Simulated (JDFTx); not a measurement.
**Run report: W, band-structure run**

System: W (2 atoms in the cell).
Method: Kohn-Sham DFT of a periodic cell, LDA, PseudoDojo-SR-LDA-0.4.1-standard, no spin polarisation (JDFTx 1.7.0 (patched build)).

The structure derives from an entry of the Crystallography Open Database.

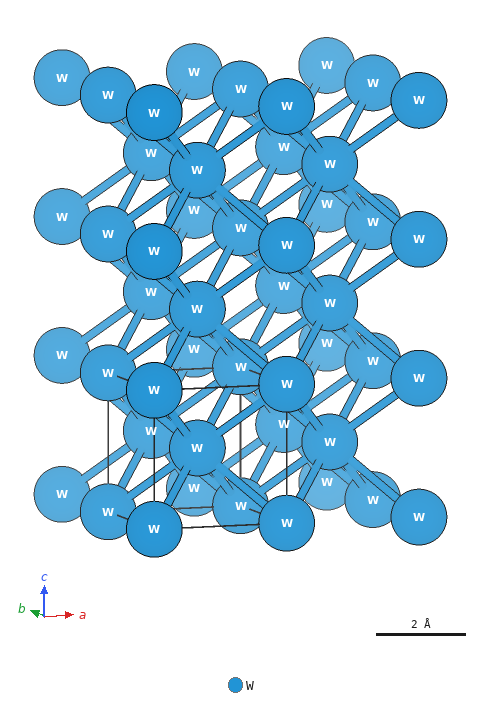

Figure 1. The structure as given in the input (ball-and-stick view of the cell of the calculation, repeated 2 × 2 × 3, seen slightly off an axis). An atom can appear more than once, as a periodic image. Near neighbours in the periodic cell (some may lie outside the picture): W has 8 W at 2.74 Å.

## Summary

```csv
quantity,value
outcome,converged
space group (tolerance 0.01 Å),Im-3m (229)
electrons treated,28
Fermi energy,22.267 eV
gap on the band path,0.00 eV
hardware,"1 thread of Arm Neoverse V1, 24 GiB of memory available, shared host"
wall time,13 s
peak memory,0.09 GiB
```

## Remarks

Spin–orbit coupling is left out, which matters for W.

## Input
```
lattice \
    3.1646900000     0.0000000000     0.0000000000 \
    0.0000000000     3.1646900000     0.0000000000 \
    0.0000000000     0.0000000000     3.1646900000
latt-scale 1.889726124626 1.889726124626 1.889726124626
coords-type Lattice
ion W      0.0000000000     0.0000000000     0.0000000000 1
ion W      0.5000000000     0.5000000000     0.5000000000 1

ion-species pseudo/W.upf
elec-cutoff 35 280
elec-ex-corr lda-PW
elec-smearing MP1 0.0036749322
elec-n-bands 21
electronic-minimize nIterations 30 energyDiffThreshold 1e-06
davidson-band-ratio 1.3
forces-output-coords Cartesian
include path.kpoints
symmetries none
fix-electron-density run.$VAR

dump-name bands.$VAR
dump End Ecomponents EigStats BandEigs Kpoints Forces
```

## File path.kpoints
```
kpoint +0.0000000000 +0.0000000000 +0.0000000000 0.020000000000
kpoint +0.0000000000 +0.0833333333 +0.0000000000 0.020000000000
kpoint +0.0000000000 +0.1666666667 +0.0000000000 0.020000000000
kpoint +0.0000000000 +0.2500000000 +0.0000000000 0.020000000000
kpoint +0.0000000000 +0.3333333333 +0.0000000000 0.020000000000
kpoint +0.0000000000 +0.4166666667 +0.0000000000 0.020000000000
kpoint +0.0000000000 +0.5000000000 +0.0000000000 0.020000000000
kpoint +0.0833333333 +0.5000000000 +0.0000000000 0.020000000000
kpoint +0.1666666667 +0.5000000000 +0.0000000000 0.020000000000
kpoint +0.2500000000 +0.5000000000 +0.0000000000 0.020000000000
kpoint +0.3333333333 +0.5000000000 +0.0000000000 0.020000000000
kpoint +0.4166666667 +0.5000000000 +0.0000000000 0.020000000000
kpoint +0.5000000000 +0.5000000000 +0.0000000000 0.020000000000
kpoint +0.4444444444 +0.4444444444 +0.0000000000 0.020000000000
kpoint +0.3888888889 +0.3888888889 +0.0000000000 0.020000000000
kpoint +0.3333333333 +0.3333333333 +0.0000000000 0.020000000000
kpoint +0.2777777778 +0.2777777778 +0.0000000000 0.020000000000
kpoint +0.2222222222 +0.2222222222 +0.0000000000 0.020000000000
kpoint +0.1666666667 +0.1666666667 +0.0000000000 0.020000000000
kpoint +0.1111111111 +0.1111111111 +0.0000000000 0.020000000000
kpoint +0.0555555556 +0.0555555556 +0.0000000000 0.020000000000
kpoint +0.0000000000 +0.0000000000 +0.0000000000 0.020000000000
kpoint +0.0454545455 +0.0454545455 +0.0454545455 0.020000000000
kpoint +0.0909090909 +0.0909090909 +0.0909090909 0.020000000000
kpoint +0.1363636364 +0.1363636364 +0.1363636364 0.020000000000
kpoint +0.1818181818 +0.1818181818 +0.1818181818 0.020000000000
kpoint +0.2272727273 +0.2272727273 +0.2272727273 0.020000000000
kpoint +0.2727272727 +0.2727272727 +0.2727272727 0.020000000000
kpoint +0.3181818182 +0.3181818182 +0.3181818182 0.020000000000
kpoint +0.3636363636 +0.3636363636 +0.3636363636 0.020000000000
kpoint +0.4090909091 +0.4090909091 +0.4090909091 0.020000000000
kpoint +0.4545454545 +0.4545454545 +0.4545454545 0.020000000000
kpoint +0.5000000000 +0.5000000000 +0.5000000000 0.020000000000
kpoint +0.4500000000 +0.5000000000 +0.4500000000 0.020000000000
kpoint +0.4000000000 +0.5000000000 +0.4000000000 0.020000000000
kpoint +0.3500000000 +0.5000000000 +0.3500000000 0.020000000000
kpoint +0.3000000000 +0.5000000000 +0.3000000000 0.020000000000
kpoint +0.2500000000 +0.5000000000 +0.2500000000 0.020000000000
kpoint +0.2000000000 +0.5000000000 +0.2000000000 0.020000000000
kpoint +0.1500000000 +0.5000000000 +0.1500000000 0.020000000000
kpoint +0.1000000000 +0.5000000000 +0.1000000000 0.020000000000
kpoint +0.0500000000 +0.5000000000 +0.0500000000 0.020000000000
kpoint +0.0000000000 +0.5000000000 +0.0000000000 0.020000000000
kpoint +0.5000000000 +0.5000000000 +0.0000000000 0.020000000000
kpoint +0.5000000000 +0.5000000000 +0.0833333333 0.020000000000
kpoint +0.5000000000 +0.5000000000 +0.1666666667 0.020000000000
kpoint +0.5000000000 +0.5000000000 +0.2500000000 0.020000000000
kpoint +0.5000000000 +0.5000000000 +0.3333333333 0.020000000000
kpoint +0.5000000000 +0.5000000000 +0.4166666667 0.020000000000
kpoint +0.5000000000 +0.5000000000 +0.5000000000 0.020000000000
```

Launched with:
```bash
jdftx -c 1 -i bands.in -o bands.out
```

## Log
```
*************** JDFTx 1.7.0 (patched build) ***************

Input parsed successfully to the following command list (including defaults):
[... the input with its defaults ...]

---------- Initializing the Grid ----------
R =
[       5.9804            0            0  ]
[            0       5.9804            0  ]
[            0            0       5.9804  ]
unit cell volume = 213.89
G =
[    1.05063          0          0  ]
[          0    1.05063          0  ]
[          0          0    1.05063  ]
Minimum fftbox size, Smin = [  48  48  48  ]
Chosen fftbox size, S = [  48  48  48  ]

---------- Initializing tighter grid for wavefunction operations ----------
R =
[       5.9804            0            0  ]
[            0       5.9804            0  ]
[            0            0       5.9804  ]
unit cell volume = 213.89
G =
[    1.05063          0          0  ]
[          0    1.05063          0  ]
[          0          0    1.05063  ]
Minimum fftbox size, Smin = [  32  32  32  ]
Chosen fftbox size, S = [  32  32  32  ]

---------- Exchange Correlation functional ----------
Initalized Slater LDA exchange.
Initalized Perdew-Wang LDA correlation.

---------- Setting up pseudopotentials ----------
Width of ionic core gaussian charges (only for fluid interactions / plotting) set to 0

Reading pseudopotential file 'pseudo/W.upf':
  'W' pseudopotential, 'SLA  PW   NOGX NOGC' functional
  Generated using ONCVPSP code by D. R. Hamann
  14 valence electrons, 4 orbitals, 8 projectors, 1001 radial grid points, with lMax = 3
    5S    l: 0   occupation:  2.0   eigenvalue: -2.914152
    5P    l: 1   occupation:  6.0   eigenvalue: -1.594402
    5D    l: 2   occupation:  4.0   eigenvalue: -0.171959
    6S    l: 0   occupation:  2.0   eigenvalue: -0.216937
  Core radius for overlap checks: 2.00 bohrs.

Initialized 1 species with 2 total atoms.

Folded 50 k-points by 1x1x1 to 50 k-points.

---------- Setting up k-points, bands, fillings ----------
No reducable k-points.
Computing the number of bands and number of electrons
Calculating initial fillings.
nElectrons:  28.000000   nBands: 21   nStates: 50

----- Setting up reduced wavefunction bases (one per k-point) -----
average nbasis = 2117.000 , ideal nbasis = 2115.369

---------- Setting up ewald sum ----------
Optimum gaussian width for ewald sums = 2.125536 bohr.
Real space sum over 1331 unit cells with max indices [  5  5  5  ]
Reciprocal space sum over 2197 terms with max indices [  6  6  6  ]

---------- Allocating electronic variables ----------
Reading n from file 'run.n' ... done
Initializing wave functions:  linear combination of atomic orbitals
Note: number of bands (21) exceeds available atomic orbitals (20)

----------- Band structure minimization -------------
Minimization will be done independently for each quantum number.

---- Minimization of quantum number:     0  [ +0.0000000 +0.0000000 +0.0000000 ]  0.040000000 ----
BandDavidson: Iter:   0  Eband: +0.165599344180832
BandDavidson: Iter:   1  Eband: +0.152945283330810  dEband: -1.265406e-02
BandDavidson: Iter:   2  Eband: +0.147145140538567  dEband: -5.800143e-03
BandDavidson: Iter:   3  Eband: +0.146997998438744  dEband: -1.471421e-04
[... 523 lines of inner loops ...]
BandDavidson: Iter:   5  Eband: +0.158948923288628  dEband: -1.611816e-06
BandDavidson: Iter:   6  Eband: +0.158948525548899  dEband: -3.977397e-07
BandDavidson: Converged (dEband<1.000000e-06)
	FillingsUpdate:  mu: +0.816694378  nElectrons: 28.000000
WARNING: these k-points are no uniform mesh, so that mu and the fillings of partly filled bands are only those of these points: take mu from the calculation that made the density or potential.

Dumping 'bands.eigStats' ...
	eMin: -1.910710 at state 21 ( [ +0.000000 +0.000000 +0.000000 ] spin 0 )
	HOMO: +0.815982 at state 40 ( [ +0.100000 +0.500000 +0.100000 ] spin 0 )
	mu  : +0.816694
	LUMO: +0.818399 at state 5 ( [ +0.000000 +0.416667 +0.000000 ] spin 0 )
	eMax: +1.378781 at state 4 ( [ +0.000000 +0.333333 +0.000000 ] spin 0 )
	HOMO-LUMO gap: +0.002417
	Optical gap  : +0.017711 at state 17 ( [ +0.222222 +0.222222 +0.000000 ] spin 0 )
Done!
```
